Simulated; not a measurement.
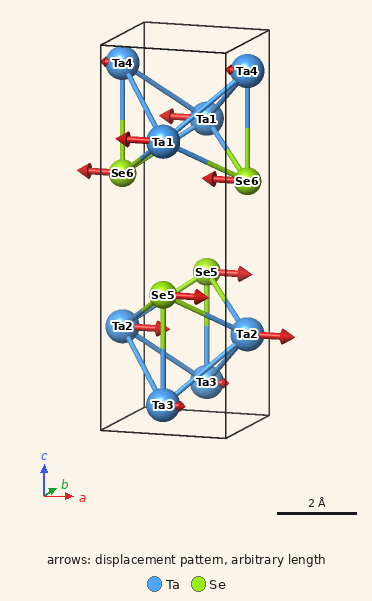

The lowest optical mode of solid Ta$_{2}$Se, space group P4/nmm (No. 129), at the zone centre. The red arrows give the relative displacements of the atoms. A ball-and-stick model of the cell of the calculation, seen from a free direction.

Method: DFT PBEsol, scalar-relativistic, plane waves, PAW.

The input:
```yaml
crystal:
  lattice:
    - [3.352522446, 0.0, 0.0]
    - [0.0, 3.352522446, 0.0]
    - [0.0, 0.0, 9.9305025266]
  atoms:
    - { symbol: Ta, position: [0.5, 0.0, 0.7597729894] }
    - { symbol: Ta, position: [0.0, 0.5, 0.2402270106] }
    - { symbol: Ta, position: [0.5, 0.0, 0.0762464358] }
    - { symbol: Ta, position: [0.0, 0.5, 0.9237535642] }
    - { symbol: Se, position: [0.5, 0.0, 0.3622460956] }
    - { symbol: Se, position: [0.0, 0.5, 0.6377539044] }
basis:
  ecutwfc: 420
kpoints:
  mp_grid: { grid: [10, 10, 4] }
hamiltonian:
  xc: pbesol
scf:
  occupations: { method: fermi_dirac, width: 0.15 }
output:
  eigenvalues: true
phonons:
  method: dfpt
  eigenvectors: true
```

Command:
```bash
dft run input.yaml --threads 2 --pin off --max-ram 7168MiB --backend cpu --events-out ev --progress --plain --runs-dir out
```

The frequencies depend somewhat on the k-mesh and the smearing.

Question: Is the structure stable against all modes at this point?

Answer: Yes: this softest mode has a real frequency, and so have all others here. That speaks for this wave vector alone: the rest of the zone isn't judged here. This is the E_g mode (doubly degenerate; one member of the set is drawn) at 6.0 meV, the lowest optical level, Raman-active by symmetry. All motion is along a; atoms of one kind move against one another, with no net shift of any sublattice; the kinetic energy is shared as Ta 71 %, Se 29 %.

Cost: the PBEsol phonon run behind this took 4.1 min of wall time on 2 threads of Arm Neoverse V1, with a peak memory of 2 GiB. The host was shared, and the program was a development build.
